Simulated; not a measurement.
# Band-structure calculation, with input and output: WN2 (part 2 of 2)

The same run, continued: WN2 (slab, 15 atoms in the cell); DFT PBEsol, scalar-relativistic, plane waves, PAW, no spin polarisation; cutoff 420 eV, 12×7×1 k-mesh, Gaussian smearing of 0.05 eV. The structure derives from an entry of the Crystallography Open Database. It belongs to a series of runs on one base structure; here: bands of the relaxed slab.

Geometry of the input (Å; fractional positions):
```
2.9920  0.0000  0.0000
0.0000  5.4372  0.0000
0.0000  0.0000  27.4445
N  0.5000  -0.1476  0.2628
W  0.5000  0.8872  0.3261
N  0.0000  1.0296  0.3571
N  0.5000  0.5783  0.3628
W  0.0000  0.6513  0.4103
N  0.5000  0.8083  0.4483
N  0.0000  0.3999  0.4582
W  0.5000  0.5459  0.5000
N  0.0000  0.6918  0.5418
N  0.5000  0.2833  0.5517
W  0.0000  0.4403  0.5897
N  0.5000  0.5132  0.6372
N  0.0000  0.0619  0.6429
W  0.5000  0.2043  0.6739
N  0.5000  1.2390  0.7372
```

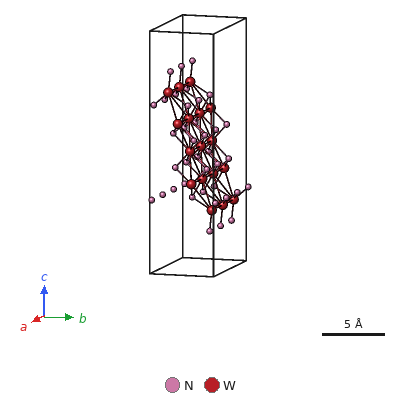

**Figure 1.** The structure (ball-and-stick view of the 3 × 1 repeat of the cell, with the vacuum cut short, seen slightly off an axis). An atom can appear more than once, as a periodic image.

What the program printed, continued
```
SCF iter   1: F=—  HF=-55062.788693 eV  |F-HF|=—  |Δ(HF+E_count)|=         —  Δρ=1.78e-2  dr2=2.01e0  ethr=1.77e-3  p=-0.000 e·Å  D=-1.79e-5 V/Å  ΔV_dip=0.00 eV  dr2_dipole=4.35e-6  V_vac-E_F(+/−)=7.93/7.93 eV  ⟨swp⟩=8.4  Hψ=13022  notcnv=0  defer=532
efield: sawtooth ramp at fractional position 0.9800 (placed from the atoms, in the widest stretch of the axis that holds none; the zero of the levels goes with the place), width 0.0400; the density the first Hamiltonian is built on has a dipole p = -0.000 e·Å; the dipole correction subtracts the counter field D = -1.79e-5 V/Å, which shifts the + side's vacuum level by +0.00 eV against the − side's; the planar-averaged density in the ramp window peaks in size at 9.1e-5 e/Å³
preconditioner: auto → LDOS  [metal: Δε(μ)=0.040 eV  Ē_g=11.930 eV  σ=0.050 eV  W_gap=0.42  n_scr=62 (ndim 8)  ℏωp=15.7 eV  f_vac=0.528  D(μ)=4.58/eV (n_scr^D=24)  β→1.0]
SCF iter   2: F=—  HF=-55062.916290 eV  |F-HF|=—  |Δ(HF+E_count)|=   1.28e-1  Δρ=2.05e-2  dr2=2.22e0  ethr=1.68e-3  p=0.000 e·Å  D=5.77e-5 V/Å  ΔV_dip=-0.00 eV  dr2_dipole=5.54e-8  V_vac-E_F(+/−)=8.05/8.06 eV  ⟨swp⟩=2.2  Hψ=4325  notcnv=0  defer=836
SCF iter   3: F=—  HF=-55062.527230 eV  |F-HF|=—  |Δ(HF+E_count)|=   3.89e-1  Δρ=3.42e-3  dr2=5.87e-2  ethr=1.68e-3  p=0.000 e·Å  D=5.05e-6 V/Å  ΔV_dip=-0.00 eV  dr2_dipole=4.89e-7  V_vac-E_F(+/−)=8.19/8.19 eV  ⟨swp⟩=2.0  Hψ=3019  notcnv=0  defer=836
SCF iter   4: F=—  HF=-55062.521492 eV  |F-HF|=—  |Δ(HF+E_count)|=   5.74e-3  Δρ=1.44e-3  dr2=1.44e-2  ethr=4.89e-5  p=-0.000 e·Å  D=-8.52e-6 V/Å  ΔV_dip=0.00 eV  dr2_dipole=2.76e-9  V_vac-E_F(+/−)=8.20/8.20 eV  ⟨swp⟩=2.2  Hψ=4261  notcnv=0  defer=812
SCF iter   5: F=—  HF=-55062.519794 eV  |F-HF|=—  |Δ(HF+E_count)|=   1.70e-3  Δρ=3.47e-4  dr2=1.66e-3  ethr=1.20e-5  p=-0.000 e·Å  D=-5.82e-7 V/Å  ΔV_dip=0.00 eV  dr2_dipole=5.84e-8  V_vac-E_F(+/−)=8.21/8.21 eV  ⟨swp⟩=2.0  Hψ=2848  notcnv=0  defer=812
SCF iter   6: F=—  HF=-55062.519872 eV  |F-HF|=—  |Δ(HF+E_count)|=   7.78e-5  Δρ=1.69e-4  dr2=2.78e-4  ethr=1.38e-6  p=-0.000 e·Å  D=-6.08e-6 V/Å  ΔV_dip=0.00 eV  dr2_dipole=6.81e-9  V_vac-E_F(+/−)=8.20/8.20 eV  ⟨swp⟩=2.0  Hψ=2787  notcnv=0  defer=812
SCF iter   7: F=—  HF=-55062.519882 eV  |F-HF|=—  |Δ(HF+E_count)|=   1.05e-5  Δρ=1.02e-4  dr2=1.01e-4  ethr=2.32e-7  p=-0.000 e·Å  D=-5.72e-6 V/Å  ΔV_dip=0.00 eV  dr2_dipole=1.13e-9  V_vac-E_F(+/−)=8.20/8.20 eV  ⟨swp⟩=2.1  Hψ=2760  notcnv=0  defer=812
SCF iter   8: F=—  HF=-55062.519874 eV  |F-HF|=—  |Δ(HF+E_count)|=   8.61e-6  Δρ=4.82e-5  dr2=1.71e-5  ethr=8.38e-8  p=-0.000 e·Å  D=-6.99e-6 V/Å  ΔV_dip=0.00 eV  dr2_dipole=7.55e-12  V_vac-E_F(+/−)=8.20/8.20 eV  ⟨swp⟩=2.0  Hψ=2542  notcnv=0  defer=812
SCF iter   9: F=—  HF=-55062.519719 eV  |F-HF|=—  |Δ(HF+E_count)|=   1.55e-4  Δρ=1.44e-5  dr2=1.53e-6  ethr=1.42e-8  p=-0.000 e·Å  D=-6.44e-6 V/Å  ΔV_dip=0.00 eV  dr2_dipole=1.65e-11  V_vac-E_F(+/−)=8.20/8.20 eV  ⟨swp⟩=2.1  Hψ=2846  notcnv=0  defer=812
SCF iter  10: F=-55062.519720 eV  HF=-55062.519720 eV  |F-HF|=4.25e-7  |Δ(HF+E_count)|=   4.19e-7  Δρ=3.85e-6  dr2=5.98e-8  ethr=8.33e-11  p=-0.000 e·Å  D=-7.09e-6 V/Å  ΔV_dip=0.00 eV  dr2_dipole=7.96e-11  V_vac-E_F(+/−)=8.20/8.20 eV  ⟨swp⟩=29.4  Hψ=30805  notcnv=0
SCF 1 converged in 10 iterations: F = -55062.519720 eV  dr2 = 5.98e-8
  greatest PAW one-centre occupation: 1.000 electrons in one spin orbital (limit 2), on the W atom at site 4 (counted from 0), in its partial waves of l = 0
NSCF: frozen V_eff on 49 k-points
efield: sawtooth ramp at fractional position 0.9800 (kept from the solve that this one continues, or follows in the run), width 0.0400; the density the first Hamiltonian is built on has a dipole p = -0.000 e·Å; the dipole correction subtracts the counter field D = -7.09e-6 V/Å, which shifts the + side's vacuum level by +0.00 eV against the − side's; the planar-averaged density in the ramp window peaks in size at 2.3e-6 e/Å³
WARN: The output density's exchange-correlation potential varies sharply where the density is thin. Do not read a vacuum level from v_tot or v_xc, or from such a field of the output density. On a cell that repeats whose density bears no net charge and no dipole along the vacuum's axis use v_es (v_loc + v_h of the components); under efield.dipole_correction with no amplitude use v_es + v_field, which holds any external_charges[].barrier, or the levels of the report's work_function block, which leave it out; under a non-zero efield.amplitude the vacuum is tilted and has no level; on a cell that repeats and bears such a dipole with no correction it is tilted too, and efield.dipole_correction with no amplitude gives each side of its ramp a level where efield: is served; in a cell that repeats whose density bears a net charge (total_charge, or a fill off its count) it is curved and has none; of a slab under crystal.periodic whose density bears no net charge use v_es, which has a level on each side, short of where the two are joined; of another it falls or rises all the way out and has none; of a slab beside external_charges read slab_vacuum_level instead, which it has where they leave it neutral. The grid or the basis barely resolves most such structure, and the values can differ between equally converged runs; as a rule a tighter scf.convergence.dr2_threshold does not remove it. Where the density itself ripples (under the LDA too) a higher basis.ecutwfc lessens it. The files hold the spikes' plane waves up to the density's cutoff. Files: v_tot_of_output_density and the like, and their columns of v_z.tsv (output.write_potential); v_xc_of_output_density and the like, and their columns of v_comp_z.tsv (output.write_potential_components). Measured: with its Gaussian average of σ = 0.25 Å subtracted twice, the exchange-correlation potential is over 0.1 eV at 1578 of the grid points where the equally averaged density (valence and model cores) is under 1e-3 e/Å³, and 0.777 eV at the most among them, at an averaged density of 8.0e-4 e/Å³. The input density's (outcome.potential() and, of a run that writes arrays, v_tot and v_xc) is over 0.1 eV, so measured, at 3975 points of its own thin density, 0.765 eV at the most. See output.write_potential in the manual, Limitations
SCF converged after 10 iterations
Free energy (F): -55062.519720 eV
Harris-Foulkes:  -55062.519720 eV  (|F-HF|=4.25e-7)
Internal energy: -55062.513043 eV  (E = F + TS)
E sigma→0 (E₀):  -55062.516381 eV
Entropy (-TS):   -0.006677 eV (-0.445 meV/atom)
Fermi energy:    0.134923 eV
Dipole field:    D = 0.000001 V/Å  (p = 0.000002 e·Å, saw-weighted, corrected)
Work function:   Φ+ = 8.2005 eV   Φ− = 8.2005 eV
Levels:          The Fermi level and band energies are counted from a zero that moves with the ramp; work functions are not
--- Per-component energies (eV) ---
  E_band       = -2393.894721
  E_kinetic    = 3529.053474
  E_local      = -118545.466626  (includes V_loc(G=0)·N_el)
  E_nonlocal   = 475.769853
  E_hartree    = 57449.963403
  E_xc         = -1906.138720
  E_vxc        = -1931.939256  (∫ρ·V_xc dr)
  E_paw        = -43400.200922  (= ΣΔE_a)
  E_vpaw       = -821.246575  (= ΣTr[D̂ρ^β])
  E_aug_tail   = 0.000543  (compensation charges beyond the density's cutoff)
  E_efield     = 0.000000  (sawtooth field / dipole correction)
  E_vefield    = -0.000000  (∫n·V_field dr)
  E_ewald      = 47333.116003
  E_core_change = 1.389949  (= ΣΔE_core)
  E_smearing   = -0.006677  (= −TS)
  E_closure    = -0.000000  (closes the sum)
  Σ components = -55062.519720   (vs F -55062.519720, Δ=0.00e0)
--- Forces (eV/Å), atoms counted from 1 ---
  atom   1  N      0.00000000     0.00223610     0.00218262
  atom   2  W      0.00000000    -0.00637993    -0.01264300
  atom   3  N      0.00000000    -0.00066289     0.00981763
  atom   4  N      0.00000000    -0.00107571     0.00013070
  atom   5  W      0.00000000     0.00369193     0.01241601
  atom   6  N      0.00000000     0.00470939    -0.00381792
  atom   7  N      0.00000000    -0.00157284     0.00959319
  atom   8  W      0.00000000     0.00025175    -0.00650803
  atom   9  N      0.00000000     0.00064615    -0.00896502
  atom  10  N      0.00000000    -0.00222245     0.00081265
  atom  11  W      0.00000000    -0.00606318    -0.00452544
  atom  12  N      0.00000000     0.00188351     0.00065059
  atom  13  N      0.00000000     0.00039607    -0.00940049
  atom  14  W      0.00000000     0.00633697     0.01198332
  atom  15  N      0.00000000    -0.00216819    -0.00172723
  max |Σ_I F_I| component: 6.69e-6 eV/Å
--- Band table (eV; the first three rows and the last of 28) ---
  k-point 0: bands = ["-75.1522", "-75.1117", "-75.1020", "-73.4919", "-73.4917", "-39.8494", "-39.5462", "-39.3644", "-39.3563", "-39.3110", "-39.2522", "-39.2466", "-39.2435", "-39.2006", "-38.0123", "-38.0115", "-37.8992", "-37.8992", "-37.8558", "-37.8557", "-16.4955", "-15.6812", "-15.2621", "-14.3323", "-14.2189", "-13.9392", "-13.6982", "-13.3562", "-11.6790", "-11.6779", "-7.3362", "-6.3680", "-6.2848", "-6.1694", "-6.1243", "-5.4133", "-5.4098", "-5.0426", "-4.9816", "-4.9419", "-4.7394", "-4.1693", "-4.1608", "-4.0932", "-3.7298", "-3.7196", "-3.3589", "-2.8139", "-2.4358", "-2.3956", "-1.8719", "-1.8299", "-1.7067", "-1.1631", "-1.0221", "-0.8185", "-0.6823", "-0.6239", "0.0270", "0.1136", "0.4407", "0.4623", "0.9600", "1.2109", "2.2062", "2.4952", "2.7569", "2.8203", "2.8334", "3.3113", "3.3618", "4.1182", "4.1606", "4.4353", "4.4381", "5.0331", "5.2094", "5.9212", "5.9639", "6.8270", "7.1024", "7.3400", "7.4518", "7.4544", "7.6160", "7.8559", "8.1303", "8.4149", "8.5892", "8.6422", "8.6531", "9.0508", "9.1209", "9.6561", "9.6639", "10.1006"]
  k-point 1: bands = ["-75.1522", "-75.1117", "-75.1020", "-73.4919", "-73.4917", "-39.8494", "-39.5462", "-39.3644", "-39.3563", "-39.3110", "-39.2522", "-39.2466", "-39.2435", "-39.2006", "-38.0123", "-38.0115", "-37.8992", "-37.8992", "-37.8558", "-37.8557", "-16.4855", "-15.6718", "-15.2664", "-14.3246", "-14.2232", "-13.9434", "-13.7130", "-13.3680", "-11.6772", "-11.6760", "-7.3247", "-6.3931", "-6.2803", "-6.1680", "-6.0480", "-5.4090", "-5.3668", "-5.0692", "-4.9462", "-4.9255", "-4.7305", "-4.1710", "-4.1600", "-4.0959", "-3.8225", "-3.6549", "-3.4143", "-2.8226", "-2.4397", "-2.3993", "-1.8690", "-1.8659", "-1.7335", "-1.2410", "-1.0407", "-0.8594", "-0.6886", "-0.6164", "0.0066", "0.1164", "0.4448", "0.4639", "0.9582", "1.1846", "2.2058", "2.4841", "2.7638", "2.8233", "2.8797", "3.3104", "3.3619", "4.1583", "4.1797", "4.4193", "4.4596", "5.0358", "5.2541", "5.8876", "5.9197", "6.8895", "7.1087", "7.3849", "7.4626", "7.5130", "7.6167", "7.8955", "8.2455", "8.4935", "8.6408", "8.6498", "8.7142", "9.1203", "9.1634", "9.5696", "9.8862", "10.0329"]
  k-point 2: bands = ["-75.1522", "-75.1117", "-75.1020", "-73.4919", "-73.4917", "-39.8494", "-39.5462", "-39.3645", "-39.3563", "-39.3110", "-39.2522", "-39.2466", "-39.2435", "-39.2006", "-38.0123", "-38.0115", "-37.8993", "-37.8992", "-37.8558", "-37.8557", "-16.4624", "-15.6503", "-15.2765", "-14.3049", "-14.2316", "-13.9579", "-13.7480", "-13.3913", "-11.6731", "-11.6720", "-7.2988", "-6.4251", "-6.2960", "-6.1647", "-5.8464", "-5.4073", "-5.2804", "-5.1092", "-4.9558", "-4.8329", "-4.6561", "-4.1743", "-4.1586", "-4.1364", "-3.9077", "-3.6532", "-3.5305", "-2.8551", "-2.4484", "-2.4076", "-1.9391", "-1.8622", "-1.8012", "-1.4422", "-1.0760", "-0.9139", "-0.7042", "-0.5866", "-0.0371", "0.1226", "0.4543", "0.4673", "0.9579", "1.1265", "2.2050", "2.4575", "2.7760", "2.8300", "2.9635", "3.3086", "3.3619", "4.1684", "4.1997", "4.4376", "4.5104", "5.0744", "5.3859", "5.7980", "5.8651", "6.9613", "7.1230", "7.4875", "7.5133", "7.6183", "7.6590", "8.1783", "8.4560", "8.6375", "8.6426", "8.7671", "8.8974", "9.0996", "9.3748", "9.6226", "9.8021", "10.1585"]
  k-point 27: bands = ["-75.1210", "-75.0902", "-75.0897", "-73.4691", "-73.4690", "-39.8954", "-39.8576", "-39.7463", "-39.4765", "-39.3908", "-39.3700", "-39.2475", "-39.2463", "-39.2323", "-38.3645", "-38.3642", "-37.9744", "-37.9742", "-37.8294", "-37.8294", "-15.1446", "-15.0564", "-14.6055", "-14.0762", "-13.8803", "-13.4873", "-13.4008", "-13.3673", "-11.4153", "-11.4120", "-7.3469", "-7.3376", "-6.4937", "-5.9266", "-5.4268", "-5.3697", "-5.2189", "-5.0382", "-4.1436", "-4.1253", "-3.9359", "-3.7279", "-3.5970", "-3.4241", "-3.3537", "-3.3458", "-3.1256", "-3.0503", "-2.9997", "-2.9856", "-2.3010", "-2.2461", "-2.2174", "-1.3354", "-0.9945", "-0.9632", "-0.7326", "-0.7074", "-0.2242", "-0.1488", "0.7119", "0.7546", "1.3494", "1.9656", "2.1184", "2.2732", "2.4673", "2.4988", "2.5183", "3.0258", "3.0341", "3.6112", "3.6547", "4.7409", "4.8331", "5.4352", "5.5393", "5.5614", "5.9119", "6.5011", "6.5479", "7.1473", "7.7277", "7.8309", "8.4053", "9.5032", "9.6818", "9.7524", "9.9570", "10.3155", "10.3386", "10.4735", "11.1938", "11.8224", "12.0428", "12.1065"]
--- Löwdin populations: 15 sites ---
  site symbol       q [e]
     0      N      5.3358
     1      W     12.7827
     2      N      5.6507
     3      N      5.6487
     4      W     12.6871
     5      N      5.6077
     6      N      5.5755
     7      W     12.7044
     8      N      5.5755
     9      N      5.6077
    10      W     12.6872
    11      N      5.6487
    12      N      5.6507
    13      W     12.7826
    14      N      5.3358
  spilling = 0.005994 (of n_electrons = 120.000000)
```

File populations.tsv
```
# site	symbol	l	j	q
# orbitals = lowdin
# n_electrons = 120.000000
# spilling = 0.005994
0	N	0_2S	-	1.793726
0	N	1_2P	-	3.542073
1	W	0_5S	-	1.964143
1	W	0_6S	-	0.496212
1	W	1_5P	-	5.950477
1	W	2_5D	-	4.371859
2	N	0_2S	-	1.636324
2	N	1_2P	-	4.014406
3	N	0_2S	-	1.605507
3	N	1_2P	-	4.043157
4	W	0_5S	-	1.962873
4	W	0_6S	-	0.522268
4	W	1_5P	-	5.979394
4	W	2_5D	-	4.222520
5	N	0_2S	-	1.617282
5	N	1_2P	-	3.990453
6	N	0_2S	-	1.604477
6	N	1_2P	-	3.971027
7	W	0_5S	-	1.962082
7	W	0_6S	-	0.516221
7	W	1_5P	-	5.985780
7	W	2_5D	-	4.240276
8	N	0_2S	-	1.604451
8	N	1_2P	-	3.971034
9	N	0_2S	-	1.617286
9	N	1_2P	-	3.990383
10	W	0_5S	-	1.962868
10	W	0_6S	-	0.522246
10	W	1_5P	-	5.979395
10	W	2_5D	-	4.222644
11	N	0_2S	-	1.605521
11	N	1_2P	-	4.043178
12	N	0_2S	-	1.636328
12	N	1_2P	-	4.014405
13	W	0_5S	-	1.964144
13	W	0_6S	-	0.496233
13	W	1_5P	-	5.950478
13	W	2_5D	-	4.371789
14	N	0_2S	-	1.793735
14	N	1_2P	-	3.542046
```

Results in brief

- outcome: converged
- electrons treated: 120
- free energy: −55062.5197 eV
- work function, top face: 8.20 eV
- work function, bottom face: 8.20 eV
- Fermi energy: 0.135 eV
- gap on the k-point mesh: none (metallic)
- work function (upper face): 8.20 eV
- largest force (length of the vector): 0.014 eV/Å
- hardware: 4 threads of Arm Neoverse V1, 24 GiB of memory available, shared host
- wall time: 2.8 min (CPU time 11 min)
- peak memory: 2.2 GiB

Notes

Warnings of the run: the exchange-correlation potential is rough where the density is thin. Spin–orbit coupling is left out, which matters for W.
